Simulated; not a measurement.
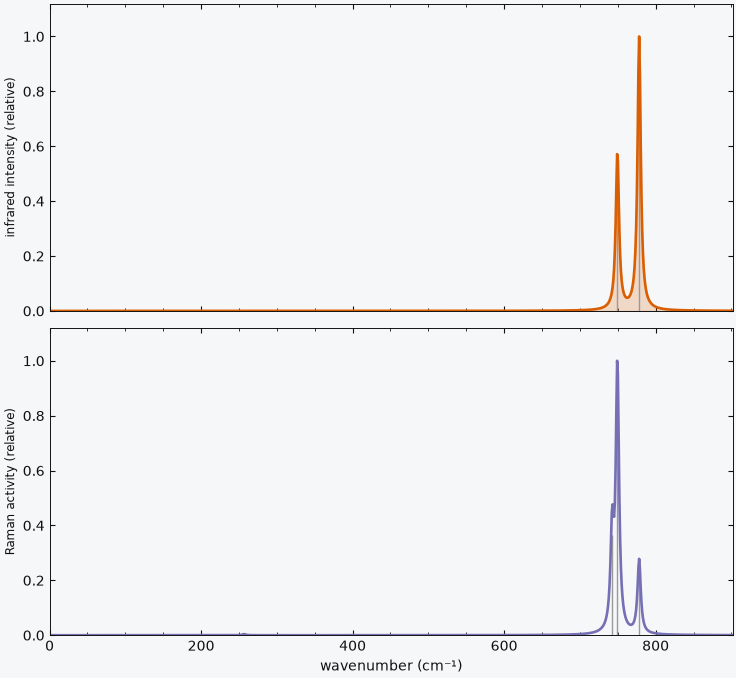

Calculation: static Raman activity and infrared intensity of zone-centre phonons of an insulator with atoms at rest in the given cell, summed over the level, zero field, imaginary frequencies are negative; plane waves with PAW datasets. Level: PBE, no spin polarisation.

- wave cutoff: 420 eV
- k mesh: 12×12×6
- occupations: fixed
- pressure: 0 GPa

Structure:
```
CELL_PARAMETERS angstrom
3.09198 0.00000 0.00000
-1.54599 2.67773 0.00000
0.00000 0.00000 5.07428
ATOMIC_POSITIONS crystal
Si 0.33333 0.66667 0.00458
Si 0.66667 0.33333 0.50458
C 0.33333 0.66667 0.38042
C 0.66667 0.33333 0.88042
```

Figure. Infrared and Raman spectrum of the zone-centre phonons for SiC, space group P6_3mc (No. 186). Lines are broadened by Lorentzians of 5.2 cm⁻¹ full width; each panel is scaled to its strongest line. These are zero-field (TO) frequencies; inactive modes don't show.

The strongest infrared line is at 778.2 cm⁻¹, followed by 749.5 (58 % of it). The strongest Raman line is at 749.5 cm⁻¹, followed by 742.6 (37 % of it) and 778.2 (28 % of it). Two levels are active in both spectra, which rules out an inversion centre.

Input file:
```
crystal:
  lattice:
    - [3.0919751426, 0.0, 0.0]
    - [-1.5459875713, 2.6777290214, 0.0]
    - [0.0, 0.0, 5.0742780818]
  atoms:
    - { symbol: Si, position: [0.3333333333, 0.6666666667, 0.0045797642] }
    - { symbol: Si, position: [0.6666666667, 0.3333333333, 0.5045797642] }
    - { symbol: C, position: [0.3333333333, 0.6666666667, 0.3804202358] }
    - { symbol: C, position: [0.6666666667, 0.3333333333, 0.8804202358] }
basis:
  ecutwfc: 420
kpoints:
  mp_grid: { grid: [12, 12, 6] }
hamiltonian:
  xc: pbe
scf:
  occupations: { method: fixed }
output:
  eigenvalues: true
phonons:
  method: dfpt
  dielectric: true
  rigid_motions: translations
  raman: true
  eigenvectors: true
```

Run as:
```bash
dft run input.yaml --threads 1 --pin off --max-ram 3072MiB --backend cpu --events-out ev --progress --plain --runs-dir out
```

The PBE phonon run behind this took 10 min of wall time on one thread of Intel Xeon Platinum 8259CL (Skylake/Cascade Lake), with a peak memory of 1.7 GiB. The host was shared, so the time is rough. The program was a development build.
